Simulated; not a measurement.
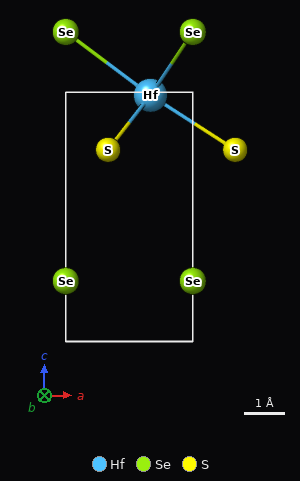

A scan of crystalline HfSeS (P3m1): the ratio of the cell's length along z to its lengths across, counted as 1 for the reference, is changed at fixed volume (a c/a path), with the atoms kept at their fractional coordinates. x, y and z are the Cartesian axes of the input. The picture shows the reference cell. A ball-and-stick model of the cell of the calculation, seen along the b axis.

Method: DFT r2SCAN, scalar-relativistic, plane waves, PAW. Settings: plane-wave cutoff 500 eV; k-point mesh 9 × 9 × 6; occupations gaussian; smearing width 0.05 eV; no spin polarisation. Energies (free energies at the smearing named) are counted from the cell as listed in its source, which wasn't relaxed.

The input:
```yaml
crystal:
  lattice:
    - [3.7020407655, 0.0, 0.0]
    - [-1.8510203827, 3.2060613488, 0.0]
    - [0.0, 0.0, 6.2831612907]
  atoms:
    - { symbol: Hf, position: [0.6666666667, 0.3333333333, 0.98812109] }
    - { symbol: Se, position: [0.0, 0.0, 0.24248426] }
    - { symbol: S, position: [0.3333333333, 0.6666666667, 0.76939465] }
basis:
  ecutwfc: 500
kpoints:
  mp_grid: { grid: [9, 9, 6] }
hamiltonian:
  xc: r2scan
scf:
  occupations: { method: gaussian, width: 0.05 }
output:
  forces: true
  stress: true
  eigenvalues: true
```

Command:
```bash
dft run input.yaml --threads 1 --pin off --max-ram 1228MiB --backend cpu --events-out ev --progress --plain --runs-dir out
```

**Predict the energy profile (the relative ratio: 0.85, 0.92, 1.00, 1.10, 1.20).**

```tsv
axial ratio over its reference value	ΔE (meV/atom)
0.85	84.8
0.92	23.8
1.00	0.0
1.10	37.1
1.20	145.0
```

The lowest computed point lies at the relative ratio 1.00 (0.0 meV/atom). The unrelaxed reference is under a pressure of 0.7 GPa. The distortion keeps the space group P3m1. At the relative ratio 1.20 the cell of the drawing goes a 3.702 → 3.484 Å, b 3.702 → 3.484 Å, c 6.283 → 7.095 Å. The band gap on the mesh, 1.13 eV in the reference, closes at 1.20.

Time and hardware: 5 of the runs behind this (r2SCAN single point; inputs of 3 atoms) took 22 to 27 s of wall time each (median 24 s), on one thread (processor not recorded). The program was a development build.
